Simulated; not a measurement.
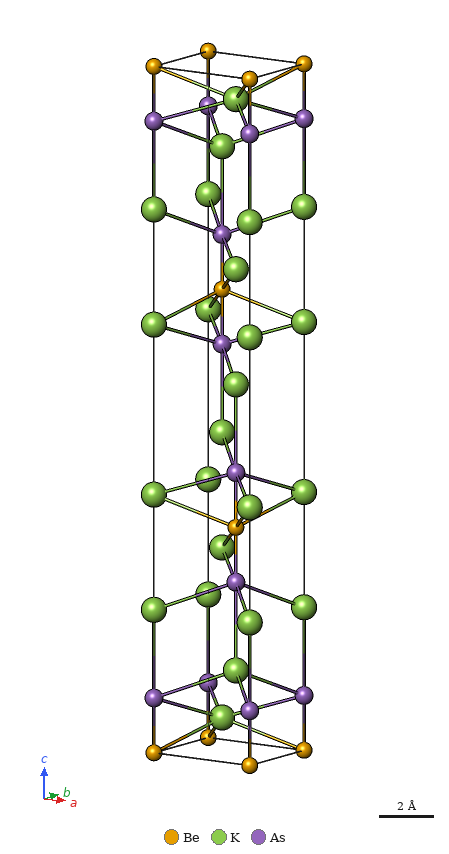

Drawn in the ball-and-stick manner and seen slightly off an axis. The frame is the conventional unit cell; atoms at its boundary are shown with their periodic copies. Cell: a = 5.65 Å, b = 5.65 Å, c = 25.64 Å, α = 90.00°, β = 90.00°, γ = 120.00°.

The picture shows a structure as deposited in the Crystallography Open Database, scaled to 98.2 % of the listed volume; the geometry isn't optimised. It was run through an electronic-structure code as a DFT input.

Question: Explain the picture.

Answer: The compound is K4BeAs2. The lattice is rhombohedral (trigonal R) and the space group R-3m (No. 166). Cell content 12 K, 3 Be, 6 As; Z = 3. Each Be atom has six K and two As in a distorted cubic arrangement (about 3.4 Å to K, 2.0 Å to As) around it. Each As atom has seven K and one Be in a distorted cubic arrangement (about 3.3 to 3.5 Å to K, 2.0 Å to Be) around it. K takes two kinds of site: 6c with three As and three Be (about 3.4 Å to As, 3.4 Å to Be); 6c with four As in a tetrahedral arrangement at about 3.3 to 3.5 Å. With all bonds counted the structure is a three-dimensional framework. Leaving out the bonds to K, what remains is separate BeAs2 groups.

Theory: DFT, PAW plane waves, r2SCAN. Numerical settings: a basis cut at 500 eV, k-points about 0.26 Å⁻¹ apart, Fermi-Dirac smearing of 0.033 eV, no spin polarisation.

Question: Classify it as metallic or gapped, with the value.

Answer: A semiconductor at this level, with a gap of 1.37 eV on the k-mesh.

Question: What does a Bader analysis give?

Answer: K +0.75 e; Be +1.46 e; As -2.23 e.

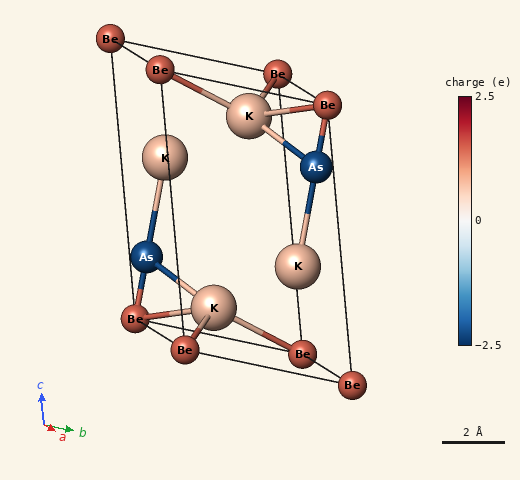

The atoms coloured by those charges. The run's cell of 7 atoms is drawn, so axes and origin can differ from the first picture.

Question: Has the structure come to rest?

Answer: No. The largest force is 0.24 eV/Å, on As. The pressure is 0.5 GPa, so the cell would expand. The stress isn't hydrostatic: its largest component is 1.0 GPa in size.

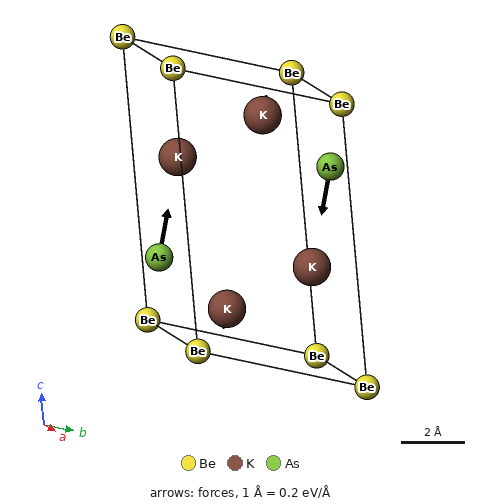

The forces as arrows. The run's cell of 7 atoms is drawn, so axes and origin can differ from the first picture.

Timing: the run behind this (7 atoms in its input) took 61 s on one thread (processor not recorded). Launch command: `dft run input.yaml --threads 1 --pin off --max-ram 2560MiB --backend cpu --events-out ev --progress --plain --runs-dir out`. The program was a development build.
